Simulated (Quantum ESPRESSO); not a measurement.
# BeSe (F-43m) in Quantum ESPRESSO: equation of state

How stiff is BeSe in PBE, and what volume does it want? The cell is scaled to several volumes.

Everything below comes from runs of Quantum ESPRESSO 7.5. Logs are shortened: lines on timing, memory, paths and dates and some standing lists are left out, and cuts for length are marked.

## (1) The structure

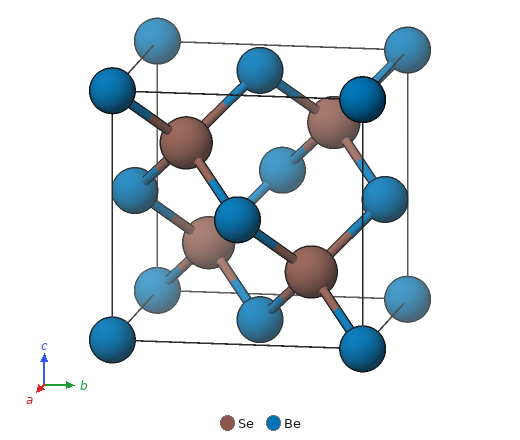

The structure, seen slightly off an axis (selenium brown, beryllium blue).

## (2) Single point, PBE, 15.31 Å³/atom

Input file pw.in:

```
&CONTROL
  calculation = 'scf'
  prefix = 'pwscf'
  outdir = './tmp'
  pseudo_dir = './pseudo'
  tstress = .true.
  disk_io = 'nowf'
/
&SYSTEM
  ibrav = 0
  nat = 2
  ntyp = 2
  ecutwfc = 55
  ecutrho = 440
  nbnd = 10
  occupations = 'smearing'
  smearing = 'fd'
  degauss = 0.00367493
/
&ELECTRONS
  conv_thr = 4d-10
  electron_maxstep = 120
  mixing_beta = 0.5
/
ATOMIC_SPECIES
Se    78.9710 Se_pbe_v1.uspp.F.UPF
Be     9.0122 be_pbe_v1.4.uspp.F.UPF
CELL_PARAMETERS angstrom
   0.0000000000    2.4832507856    2.4832507856
   2.4832507856    0.0000000000    2.4832507856
   2.4832507856    2.4832507856    0.0000000000
ATOMIC_POSITIONS crystal
Se     0.7500000000    0.7500000000    0.7500000000
Be     0.0000000000    0.0000000000    0.0000000000
K_POINTS automatic
9 9 9 0 0 0
```

Potentials or basis: SSSP 1.3 efficiency PBE.

The run is started by

```bash
> OMP_NUM_THREADS=1 mpirun -n 2 pw.x -nk 2 -in pw.in > pw.out
```

pw.out:

```text
This program is part of the open-source Quantum ESPRESSO suite
     for quantum simulation of materials; please cite
[... 13 lines left out ...]
     --------------------
     sticks:   dense  smooth     PW     G-vecs:    dense   smooth      PW
     Sum        1345     673    211                32311    11311    1989

     Using Slab Decomposition

     bravais-lattice index     =            0
     lattice parameter (alat)  =       6.6364  a.u.
     unit-cell volume          =     206.6752 (a.u.)^3
     number of atoms/cell      =            2
     number of atomic types    =            2
     number of electrons       =        10.00
     number of Kohn-Sham states=           10
     kinetic-energy cutoff     =      55.0000  Ry
     charge density cutoff     =     440.0000  Ry
     scf convergence threshold =      4.0E-10
     mixing beta               =       0.5000
     number of iterations used =            8  plain     mixing
     Exchange-correlation=  SLA  PW   PBX  PBC
                           (   1   4   3   4   0   0   0)

     celldm(1)=   6.636429  celldm(2)=   0.000000  celldm(3)=   0.000000
     celldm(4)=   0.000000  celldm(5)=   0.000000  celldm(6)=   0.000000

     crystal axes: (cart. coord. in units of alat)
               a(1) = (   0.000000   0.707107   0.707107 )
               a(2) = (   0.707107   0.000000   0.707107 )
               a(3) = (   0.707107   0.707107   0.000000 )

     reciprocal axes: (cart. coord. in units 2 pi/alat)
               b(1) = ( -0.707107  0.707107  0.707107 )
               b(2) = (  0.707107 -0.707107  0.707107 )
               b(3) = (  0.707107  0.707107 -0.707107 )

     PseudoPot. # 1 for Se read from file:
     Se_pbe_v1.uspp.F.UPF
     Pseudo is Ultrasoft + core correction, Zval =  6.0
     Generated by new atomic code, or converted to UPF format
     Using radial grid of  877 points,  6 beta functions with:
                l(1) =   0
                l(2) =   0
                l(3) =   1
                l(4) =   1
                l(5) =   2
                l(6) =   2
     Q(r) pseudized with  8 coefficients,  rinner =    1.300   1.300   1.300
                                                       1.300   1.300

     PseudoPot. # 2 for Be read from file:
     be_pbe_v1.4.uspp.F.UPF
     Pseudo is Ultrasoft, Zval =  4.0
     Generated by new atomic code, or converted to UPF format
     Using radial grid of  769 points,  6 beta functions with:
                l(1) =   0
                l(2) =   0
                l(3) =   0
                l(4) =   1
                l(5) =   1
                l(6) =   2
     Q(r) pseudized with 10 coefficients,  rinner =    1.000   1.000   1.000
                                                       1.000   1.000

     atomic species   valence    mass     pseudopotential
     Se                6.00    78.97100     Se( 1.00)
     Be                4.00     9.01220     Be( 1.00)

     24 Sym. Ops. (no inversion) found

   Cartesian axes

     site n.     atom                  positions (alat units)
         1        Se     tau(   1) = (   1.0606602   1.0606602   1.0606602  )
         2        Be     tau(   2) = (   0.0000000   0.0000000   0.0000000  )

     number of k points=    35  Fermi-Dirac smearing, width (Ry)=  0.0037
                       cart. coord. in units 2pi/alat
        k(    1) = (   0.0000000   0.0000000   0.0000000), wk =   0.0027435
        k(    2) = (   0.0785674   0.0785674  -0.0785674), wk =   0.0219479
        k(    3) = (   0.1571348   0.1571348  -0.1571348), wk =   0.0219479
        k(    4) = (   0.2357023   0.2357023  -0.2357023), wk =   0.0219479
        k(    5) = (   0.3142697   0.3142697  -0.3142697), wk =   0.0219479
        k(    6) = (   0.1571348   0.0000000  -0.0000000), wk =   0.0164609
[... 27 lines left out ...]
        k(   34) = (  -0.0000000  -0.4714045   0.6285394), wk =   0.0658436
        k(   35) = (  -0.0785674  -0.3928371   0.7071068), wk =   0.0658436

     Dense  grid:    32311 G-vectors     FFT dimensions: (  45,  45,  45)

     Smooth grid:    11311 G-vectors     FFT dimensions: (  32,  32,  32)

     Initial potential from superposition of free atoms

     starting charge       9.9998, renormalised to      10.0000
     Starting wfcs are    9 randomized atomic wfcs +    1 random wfcs

     Self-consistent Calculation

     iteration #  1     ecut=    55.00 Ry     beta= 0.50
     Davidson diagonalization with overlap
     ethr =  1.00E-02,  avg # of iterations =  4.8

     Threshold (ethr) on eigenvalues was too large:
     Diagonalizing with lowered threshold

     Davidson diagonalization with overlap
     ethr =  4.06E-04,  avg # of iterations =  1.8

     total energy              =     -71.95522465 Ry
     estimated scf accuracy    <       0.04123136 Ry

     iteration #  2     ecut=    55.00 Ry     beta= 0.50
     Davidson diagonalization with overlap
     ethr =  4.12E-04,  avg # of iterations =  1.0

     total energy              =     -71.95514606 Ry
     estimated scf accuracy    <       0.00637842 Ry

     iteration #  3     ecut=    55.00 Ry     beta= 0.50
     Davidson diagonalization with overlap
     ethr =  6.38E-05,  avg # of iterations =  3.0

     total energy              =     -71.95563385 Ry
     estimated scf accuracy    <       0.00009779 Ry

     iteration #  4     ecut=    55.00 Ry     beta= 0.50
     Davidson diagonalization with overlap
     ethr =  9.78E-07,  avg # of iterations =  7.1

     total energy              =     -71.95568549 Ry
     estimated scf accuracy    <       0.00000087 Ry

     iteration #  5     ecut=    55.00 Ry     beta= 0.50
     Davidson diagonalization with overlap
     ethr =  8.66E-09,  avg # of iterations =  6.4

     total energy              =     -71.95568748 Ry
     estimated scf accuracy    <       0.00000008 Ry

     iteration #  6     ecut=    55.00 Ry     beta= 0.50
     Davidson diagonalization with overlap
     ethr =  8.46E-10,  avg # of iterations =  3.7

     total energy              =     -71.95568752 Ry
     estimated scf accuracy    <       0.00000002 Ry

     iteration #  7     ecut=    55.00 Ry     beta= 0.50
     Davidson diagonalization with overlap
     ethr =  1.83E-10,  avg # of iterations =  2.3

     End of self-consistent calculation

          k = 0.0000 0.0000 0.0000 (  1411 PWs)   bands (ev):

   -92.5599  -7.8106   6.7252   6.7252   6.7252  11.7107  11.7107  11.7108
    11.9101  19.3394

          k = 0.0786 0.0786-0.0786 (  1429 PWs)   bands (ev):

   -92.5599  -7.6689   5.5225   6.5206   6.5206  11.6265  12.0400  12.0400
    13.2324  19.3777

          k = 0.1571 0.1571-0.1571 (  1417 PWs)   bands (ev):

   -92.5598  -7.2696   3.4430   6.0973   6.0973  11.5615  12.6164  12.6164
    15.3473  18.1437

          k = 0.2357 0.2357-0.2357 (  1423 PWs)   bands (ev):

   -92.5598  -6.7147   1.5940   5.7178   5.7178  11.4947  12.8039  12.8039
    16.7227  19.0241

          k = 0.3143 0.3143-0.3143 (  1434 PWs)   bands (ev):

   -92.5598  -6.2558   0.4569   5.5076   5.5076  11.4521  12.7199  12.7199
    16.9825  20.7270

          k = 0.1571 0.0000-0.0000 (  1427 PWs)   bands (ev):

   -92.5599  -7.6216   5.7616   6.1212   6.1212  11.2697  12.6212  12.6212
    13.0670  17.2837

          k = 0.2357 0.0786-0.0786 (  1412 PWs)   bands (ev):

   -92.5598  -7.3074   4.0793   5.6220   5.8794  11.3513  12.8143  13.4181
    14.2888  17.0430

          k = 0.3143 0.1571-0.1571 (  1420 PWs)   bands (ev):

   -92.5598  -6.7978   2.2151   5.2652   5.4310  11.6003  12.9345  13.7324
    14.9835  18.6479

          k = 0.3928 0.2357-0.2357 (  1429 PWs)   bands (ev):

   -92.5598  -6.2836   0.8552   4.9796   5.1475  11.6724  12.8726  13.5192
    16.3683  19.2852

          k =-0.2357-0.3928 0.3928 (  1433 PWs)   bands (ev):

   -92.5598  -6.1092   0.4648   4.6945   5.2846  11.7975  12.8559  13.2368
    17.3478  19.6565

          k =-0.1571-0.3143 0.3143 (  1427 PWs)   bands (ev):

   -92.5598  -6.4387   1.2272   4.6560   5.6403  11.9906  13.0191  13.0397
    16.6683  18.3510

          k =-0.0786-0.2357 0.2357 (  1413 PWs)   bands (ev):

   -92.5598  -6.9835   2.7866   4.9090   6.1171  12.0950  12.7027  13.1658
    15.3659  17.1774

          k =-0.0000-0.1571 0.1571 (  1412 PWs)   bands (ev):

   -92.5599  -7.4407   4.5188   5.5575   6.5092  11.9411  12.1567  12.6857
    14.3193  17.4285

          k = 0.3143 0.0000-0.0000 (  1411 PWs)   bands (ev):

   -92.5598  -7.0887   4.0025   5.0548   5.0548  10.5882  13.0517  14.5775
    14.5775  17.1430

          k = 0.3928 0.0786-0.0786 (  1421 PWs)   bands (ev):

   -92.5598  -6.6630   2.7178   4.5672   4.6546  10.6174  12.7341  14.9984
    15.3263  19.0017

          k = 0.4714 0.1571-0.1571 (  1420 PWs)   bands (ev):

   -92.5598  -6.1731   1.4764   3.9065   4.5259  10.8432  13.7609  14.8916
    15.2603  20.5211

          k =-0.1571-0.4714 0.4714 (  1438 PWs)   bands (ev):

   -92.5598  -5.8950   0.8878   3.3584   4.6902  11.0938  14.6510  14.8321
    15.9199  19.0035

          k =-0.0786-0.3928 0.3928 (  1429 PWs)   bands (ev):

   -92.5598  -6.0591   1.2270   3.1523   5.1110  11.5708  14.3212  14.5344
    16.8058  18.4599

          k =-0.0000-0.3143 0.3143 (  1424 PWs)   bands (ev):

   -92.5598  -6.5207   2.0947   3.5898   5.6725  12.1517  13.5380  14.1098
    15.3217  17.0410

          k = 0.4714 0.0000-0.0000 (  1427 PWs)   bands (ev):

   -92.5598  -6.3443   2.3336   4.1888   4.1888   9.7955  11.6001  16.8441
    16.8441  19.6915

          k = 0.5500 0.0786-0.0786 (  1419 PWs)   bands (ev):

   -92.5598  -5.9537   1.6366   3.5316   3.9970   9.8749  11.6929  17.2820
    17.3708  21.3598

          k =-0.0786-0.5500 0.5500 (  1432 PWs)   bands (ev):

   -92.5598  -5.6935   1.3874   2.5445   4.1153  10.2778  13.2132  16.9431
    17.1194  19.5846

          k =-0.0000-0.4714 0.4714 (  1430 PWs)   bands (ev):

   -92.5598  -5.7437   1.5576   2.0622   4.5202  10.8259  15.6107  15.9062
    16.6776  17.2979

          k = 0.6285 0.0000-0.0000 (  1407 PWs)   bands (ev):

   -92.5598  -5.7211   1.2272   3.7262   3.7262   9.1839  10.9253  18.9168
    18.9168  21.9464

          k =-0.0000-0.6285 0.6285 (  1410 PWs)   bands (ev):

   -92.5598  -5.6128   1.1693   3.1622   3.7683   9.5537  11.3909  18.7023
    18.8701  20.9053

          k = 0.3143 0.1571-0.0000 (  1411 PWs)   bands (ev):

   -92.5598  -6.9351   3.1255   4.5410   5.6351  11.5055  13.3066  13.8815
    14.4088  17.7385

          k = 0.3928 0.2357-0.0786 (  1418 PWs)   bands (ev):

   -92.5598  -6.4264   1.8111   3.9525   5.1715  11.9648  13.0483  14.3818
    15.1055  18.8243

          k =-0.2357-0.3928 0.5500 (  1423 PWs)   bands (ev):

   -92.5598  -6.0168   0.8720   3.7881   4.7897  12.1321  12.6712  15.0108
    16.3653  18.6274

          k = 0.4714 0.1571-0.0000 (  1431 PWs)   bands (ev):

   -92.5598  -6.2444   2.0289   3.7071   4.3200  10.7974  12.4545  15.0430
    16.8068  20.0265

          k =-0.1571-0.4714 0.6285 (  1433 PWs)   bands (ev):

   -92.5598  -5.8548   1.4296   3.0412   3.9752  11.3035  13.4515  14.6923
    17.3188  19.2652

          k =-0.0786-0.3928 0.5500 (  1434 PWs)   bands (ev):

   -92.5598  -5.7435   1.3070   2.5826   4.1100  11.7227  13.9522  15.9078
    16.3553  17.6732

          k = 0.0000-0.3143 0.4714 (  1423 PWs)   bands (ev):

   -92.5598  -5.9987   1.5709   2.8006   4.6022  12.3302  13.1995  14.7743
    16.7101  18.4826

          k =-0.0786-0.5500 0.7071 (  1428 PWs)   bands (ev):

   -92.5598  -5.6871   1.3648   3.2684   3.4348  10.2580  11.8241  17.0039
    18.5353  20.7717

          k =-0.0000-0.4714 0.6285 (  1422 PWs)   bands (ev):

   -92.5598  -5.6010   1.5560   2.3558   3.5689  11.0267  13.2693  16.1787
    16.9948  19.8413

          k =-0.0786-0.3928 0.7071 (  1425 PWs)   bands (ev):

   -92.5598  -5.6251   1.6925   2.4146   3.2356  12.6466  13.5626  14.4693
    16.2697  19.7885

     the Fermi energy is     8.0081 ev

!    total energy              =     -71.95568752 Ry
     estimated scf accuracy    <          4.8E-11 Ry
     smearing contrib. (-TS)   =      -0.00000000 Ry
     internal energy E=F+TS    =     -71.95568752 Ry

     The total energy is F=E-TS. E is the sum of the following terms:
     one-electron contribution =     -15.05364645 Ry
     hartree contribution      =       7.53373544 Ry
     xc contribution           =     -34.93166527 Ry
     ewald contribution        =     -29.50411123 Ry

     convergence has been achieved in   7 iterations

     Computing stress (Cartesian axis) and pressure

          total   stress  (Ry/bohr**3)                   (kbar)     P=      122.39
   0.00083198   0.00000000  -0.00000000          122.39        0.00       -0.00
   0.00000000   0.00083198  -0.00000000            0.00      122.39       -0.00
  -0.00000000  -0.00000000   0.00083198           -0.00       -0.00      122.39

=------------------------------------------------------------------------------=
   JOB DONE.
=------------------------------------------------------------------------------=
```

Run time: 4.4 s. Hardware: 2 MPI ranks of AMD EPYC 9R45 (Zen 5), shared host; peak memory 0.28 GiB.

Results:

```
Free energy            : -979.0070 eV
Pressure               : 12.2 GPa
Band gap on the k mesh : 2.46 eV, indirect (least direct gap 4.99 eV)
```

Caveat: an odd mesh through Γ misses points on the zone boundary, where band edges often lie.

## (3) Single point, PBE, 15.64 Å³/atom

Changes to pw.in since step 2:

```diff
@@ -28,5 +28,5 @@
 CELL_PARAMETERS angstrom
-   0.0000000000    2.4832507856    2.4832507856
-   2.4832507856    0.0000000000    2.4832507856
-   2.4832507856    2.4832507856    0.0000000000
+   0.0000000000    2.5007390434    2.5007390434
+   2.5007390434    0.0000000000    2.5007390434
+   2.5007390434    2.5007390434    0.0000000000
 ATOMIC_POSITIONS crystal
```

Potentials or basis: SSSP 1.3 efficiency PBE.

The run is started by

```bash
> OMP_NUM_THREADS=1 mpirun -n 2 pw.x -nk 2 -in pw.in > pw.out
```

It took 4.3 s on 2 MPI ranks of AMD EPYC 9R45 (Zen 5), shared host; peak memory 0.28 GiB.

The run converged. Its results:

* Free energy: -979.0518 eV
* Pressure: 9.8 GPa
* Band gap on the k mesh: 2.51 eV, indirect (least direct gap 5.00 eV)

Caveat: an odd mesh through Γ misses points on the zone boundary, where band edges often lie.

## (4) Single point, PBE, 15.96 Å³/atom

Changes to pw.in since step 3:

```diff
@@ -28,5 +28,5 @@
 CELL_PARAMETERS angstrom
-   0.0000000000    2.5007390434    2.5007390434
-   2.5007390434    0.0000000000    2.5007390434
-   2.5007390434    2.5007390434    0.0000000000
+   0.0000000000    2.5179860645    2.5179860645
+   2.5179860645    0.0000000000    2.5179860645
+   2.5179860645    2.5179860645    0.0000000000
 ATOMIC_POSITIONS crystal
```

The run is started by

```bash
> OMP_NUM_THREADS=1 mpirun -n 2 pw.x -nk 2 -in pw.in > pw.out
```

Run time: 4.5 s. Hardware: 2 MPI ranks of AMD EPYC 9R45 (Zen 5), shared host; peak memory 0.28 GiB.

It converged, with:

| Item | Value |
| --- | --- |
| Free energy | -979.0871 eV |
| Pressure | 7.6 GPa |
| Band gap on the k mesh | 2.56 eV, indirect (least direct gap 4.85 eV) |

Caveat: an odd mesh through Γ misses points on the zone boundary, where band edges often lie.

## (5) Single point, PBE, 16.29 Å³/atom

Changes to pw.in since step 4:

```diff
@@ -28,5 +28,5 @@
 CELL_PARAMETERS angstrom
-   0.0000000000    2.5179860645    2.5179860645
-   2.5179860645    0.0000000000    2.5179860645
-   2.5179860645    2.5179860645    0.0000000000
+   0.0000000000    2.5350000000    2.5350000000
+   2.5350000000    0.0000000000    2.5350000000
+   2.5350000000    2.5350000000    0.0000000000
 ATOMIC_POSITIONS crystal
```

The run is started by

```bash
> OMP_NUM_THREADS=1 mpirun -n 2 pw.x -nk 2 -in pw.in > pw.out
```

Run time: 4.5 s. Hardware: 2 MPI ranks of AMD EPYC 9R45 (Zen 5), shared host; peak memory 0.3 GiB.

Results (log left out):

| Quantity | Value |
| --- | --- |
| Free energy | -979.1139 eV |
| Pressure | 5.6 GPa |
| Band gap on the k mesh | 2.61 eV, indirect (least direct gap 4.70 eV) |

Caveat: an odd mesh through Γ misses points on the zone boundary, where band edges often lie.

## (6) Single point, PBE, 16.62 Å³/atom

Changes to pw.in since step 5:

```diff
@@ -28,5 +28,5 @@
 CELL_PARAMETERS angstrom
-   0.0000000000    2.5350000000    2.5350000000
-   2.5350000000    0.0000000000    2.5350000000
-   2.5350000000    2.5350000000    0.0000000000
+   0.0000000000    2.5517885687    2.5517885687
+   2.5517885687    0.0000000000    2.5517885687
+   2.5517885687    2.5517885687    0.0000000000
 ATOMIC_POSITIONS crystal
```

Potentials or basis: SSSP 1.3 efficiency PBE.

The run is started by

```bash
> OMP_NUM_THREADS=1 mpirun -n 2 pw.x -nk 2 -in pw.in > pw.out
```

Wall time 4.7 s (2 MPI ranks of AMD EPYC 9R45 (Zen 5), shared host); peak memory 0.28 GiB.

The run converged. Its results:

```
Free energy            : -979.1328 eV
Pressure               : 3.7 GPa
Band gap on the k mesh : 2.65 eV, indirect (least direct gap 4.55 eV)
```

Caveat: an odd mesh through Γ misses points on the zone boundary, where band edges often lie.

## (7) Single point, PBE, 16.94 Å³/atom

Changes to pw.in since step 6:

```diff
@@ -28,5 +28,5 @@
 CELL_PARAMETERS angstrom
-   0.0000000000    2.5517885687    2.5517885687
-   2.5517885687    0.0000000000    2.5517885687
-   2.5517885687    2.5517885687    0.0000000000
+   0.0000000000    2.5683590887    2.5683590887
+   2.5683590887    0.0000000000    2.5683590887
+   2.5683590887    2.5683590887    0.0000000000
 ATOMIC_POSITIONS crystal
```

The run is started by

```bash
> OMP_NUM_THREADS=1 mpirun -n 2 pw.x -nk 2 -in pw.in > pw.out
```

Run time: 4.7 s. Hardware: 2 MPI ranks of AMD EPYC 9R45 (Zen 5), shared host; peak memory 0.3 GiB.

It converged, with:

```yaml
Free_energy: -979.1445 eV
Pressure: 2.1 GPa
Band_gap_on_the_k_mesh: 2.69 eV, indirect (least direct gap 4.40 eV)
```

Caveat: an odd mesh through Γ misses points on the zone boundary, where band edges often lie.

## (8) Single point, PBE, 17.27 Å³/atom

Changes to pw.in since step 7:

```diff
@@ -28,5 +28,5 @@
 CELL_PARAMETERS angstrom
-   0.0000000000    2.5683590887    2.5683590887
-   2.5683590887    0.0000000000    2.5683590887
-   2.5683590887    2.5683590887    0.0000000000
+   0.0000000000    2.5847185048    2.5847185048
+   2.5847185048    0.0000000000    2.5847185048
+   2.5847185048    2.5847185048    0.0000000000
 ATOMIC_POSITIONS crystal
```

The run is started by

```bash
> OMP_NUM_THREADS=1 mpirun -n 2 pw.x -nk 2 -in pw.in > pw.out
```

It took 5.1 s on 2 MPI ranks of AMD EPYC 9R45 (Zen 5), shared host; peak memory 0.3 GiB.

It converged, with:

```yaml
Free_energy: -979.1498 eV
Pressure: 0.5 GPa
Band_gap_on_the_k_mesh: 2.73 eV, indirect (least direct gap 4.26 eV)
```

Caveat: an odd mesh through Γ misses points on the zone boundary, where band edges often lie.

## (9) Equation of state, PBE

Potentials or basis: SSSP 1.3 efficiency PBE.

This step only gathers the single runs of the series.

Results:

```
Equilibrium volume : 17.39 Å³/atom (rough: see the caveat)
Bulk modulus       : 75 GPa (rough)
```

Energy against volume, from the lowest point:
```csv
volume (Å³/atom),energy (meV/atom)
15.313,71.38
15.639,48.98
15.965,31.31
16.290,17.94
16.616,8.50
16.942,2.62
17.268,0.00
```

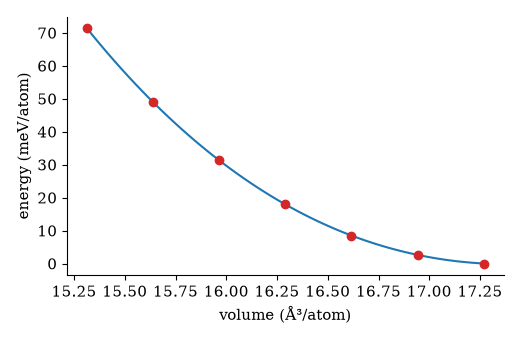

The points and the Birch-Murnaghan fit.

Caveat: the minimum lies outside the volumes run.
